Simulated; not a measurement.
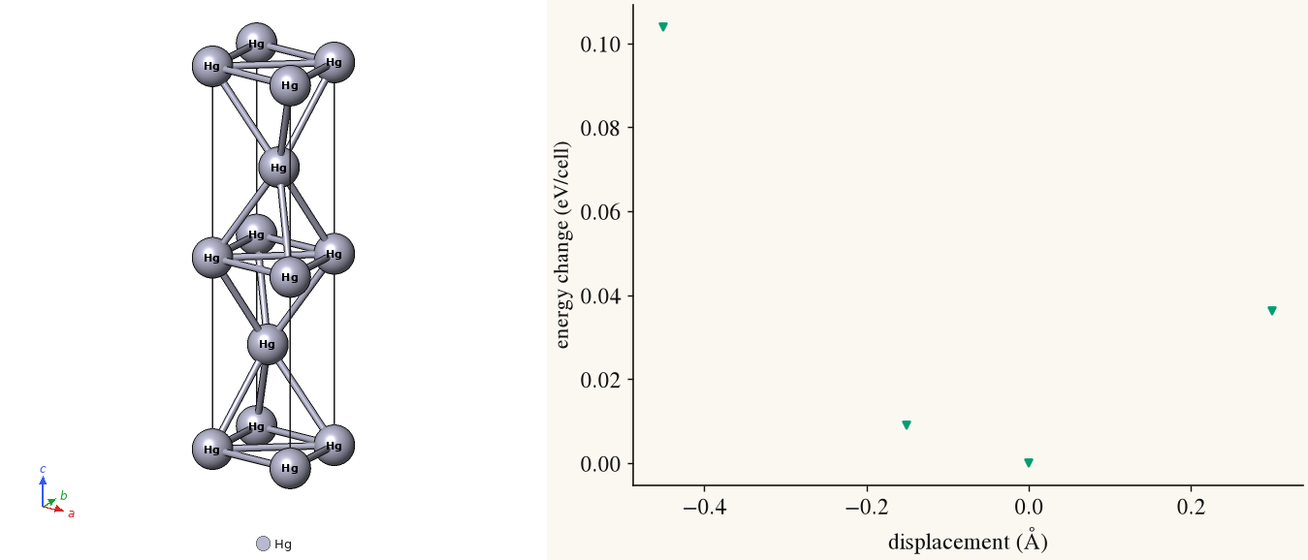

The picture above shows the energy change against displacement for Hg, space group P6_3/mmc (No. 194). The cell is drawn beside the plot.

Starting cell:
```xyz
4
Lattice="3.3375 0.0000 0.0000 -1.6687 2.8904 0.0000 0.0000 0.0000 10.5883" Properties=species:S:1:pos:R:3 pbc="T T T"
Hg    0.0000    0.0000    0.0000
Hg    0.0000    1.9269    2.6471
Hg    0.0000    0.0000    5.2941
Hg    1.6687    0.9635    7.9412
```

Computed with an electronic-structure code: one atom of a crystal moved along a line, all else fixed, by plane-wave density functional theory with PAW datasets, free energies less that of the undisturbed cell, pressure positive in compression; scalar-relativistic. Level: PBE with D3(BJ), no spin polarisation.

wave cutoff 420 eV; k mesh 18×18×6; occupations Gaussian; smearing width 0.15 eV; k shift (0, 0, 0) (mesh steps); start relaxed; moved atom 2; direction (−0.7138, −0.4121, −0.5662) (Cartesian unit vector).

From this curve and the settings, what does the calculation give for the force along the direction (sum over moved atoms) and pressure at the same points?

The force along the direction (sum over moved atoms) falls from 0.5816 eV/Å at displacement −0.45 Å to −0.2559 eV/Å at 0.30 Å, and changes sign near 0.00 Å. The pressure goes from 0.574 GPa at displacement −0.45 Å to 0.176 GPa at 0.30 Å, not monotonically, with a low of −0.051 GPa at 0.00 Å.

```csv
displacement (Å),force along the direction (sum over moved atoms) (eV/Å),pressure (GPa)
-0.45,0.5816,0.574
-0.15,0.1250,0.005
0.00,0.0000,-0.051
0.30,-0.2559,0.176
```

Time and hardware: 4 of the runs behind this (PBE+D3(BJ) single point; inputs of 4 atoms) took 29 s to 3.1 min of wall time each, on one thread (processor not recorded). The program was a development build.
